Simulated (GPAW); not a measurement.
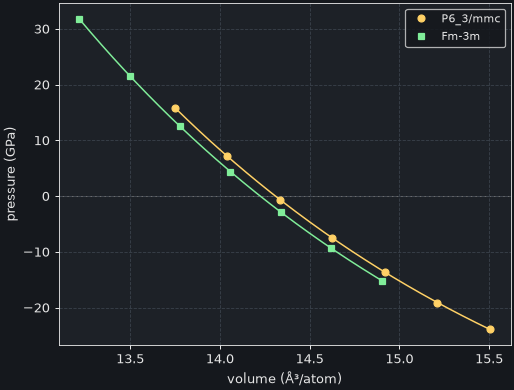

Computed with GPAW 26.7.0: PAW DFT in plane waves, on a grid or in atomic orbitals, no spin polarisation; energies at scaled volumes of the given cell, shape and fractions fixed, counted from the fit's minimum, third-order Birch-Murnaghan fit. Level: r2SCAN.

occupations Fermi–Dirac; smearing width 0.05 eV; potentials GPAW PAW data sets (gpaw data 1.2.1); wave cutoff 600 eV.

Caption: Pressure against volume, with one curve for each structure, for Ir.

Settings that differ: P6_3/mmc: k mesh 9×9×5; Fm-3m: k mesh 12×12×12.

The fitted equilibrium volumes, smallest first, are Fm-3m 14.232, P6_3/mmc 14.317 Å³/atom. The fitted bulk moduli, smallest first, are P6_3/mmc 360.7, Fm-3m 363.1 GPa. For P6_3/mmc, the pressure falls from 15.85 GPa at volume 13.75 Å³/atom to −23.92 GPa at 15.50 Å³/atom, and changes sign near 14.31 Å³/atom. For Fm-3m, the pressure falls from 31.82 GPa at volume 13.22 Å³/atom to −15.16 GPa at 14.90 Å³/atom, and changes sign near 14.23 Å³/atom.

Keep in mind: the fit and the printed pressures may not fully agree, or the minimum may lie near the end of the range; the atomic fractions, and in a volume scan the shape, are frozen while scaling, which makes layered, chain and framework solids too stiff.

Time and hardware: of two timed runs behind this (r2SCAN equation of state), the shorter took 3.9 min of wall time and the longer 6.8 min, on one thread of Arm Neoverse V1 or Arm Neoverse V2. The hosts were shared with other jobs, which can slow a run.
